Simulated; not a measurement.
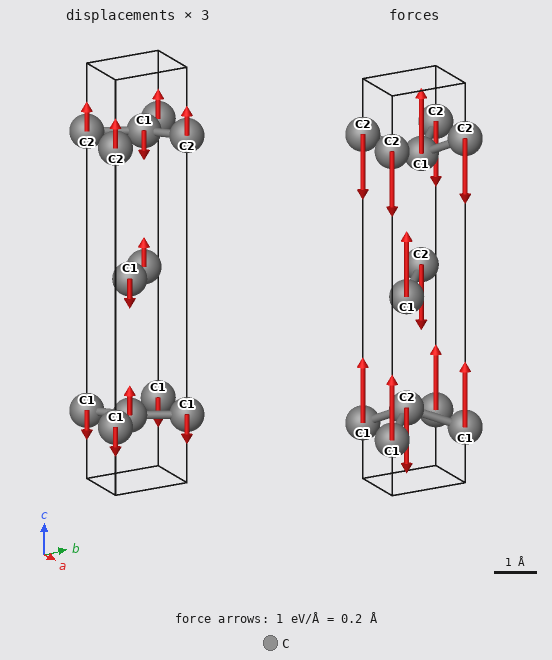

Left: a symmetric starting cell of C, with red arrows for the displacements applied to it (without the part that the change of the cell carries along). Right: the displaced structure with the computed forces. Besides, the cell is strained by −3.7 % along c and +2.3 % across it (volume +0.6 %). A ball-and-stick model of the conventional cell (3 times the calculation's cell), seen slightly off an axis. Lengths and directions refer to the drawn axes.

Theory: DFT PBEsol, scalar-relativistic, plane waves, PAW. (plane-wave cutoff 420 eV; k-point mesh 15 × 15 × 15; occupations gaussian; smearing width 0.02 eV; no spin polarisation)

> Describe the distortion and the response.

Atoms are displaced by 0.24 Å relative to the cell: C2 0.24 Å along +c. No relaxation follows. The starting cell wasn't computed here and needn't be at equilibrium, so the pressure needn't be due to the change alone. The pressure is −28.1 GPa (not all of it need come from the change, since the unchanged cell can be under pressure at this level too). The principal stresses (compression positive) are −54.5 GPa along c and −14.9 GPa across it. The largest forces, 7.9 eV/Å, act on C1 and C2; on C2 it points along −c. The forces point straight back along the displacements (cosine −1.00). Among the bonded contacts that change: C–C 1.419 → 1.545 Å. The space group stays R-3m (No. 166).

The PBEsol single point behind this (2 atoms in its input) took 8.9 s (wall time) on one thread (processor not recorded). Launch command: `dft run input.yaml --threads 1 --pin off --max-ram 1331MiB --backend cpu --events-out ev --progress --plain --runs-dir out`. The program was a development build.
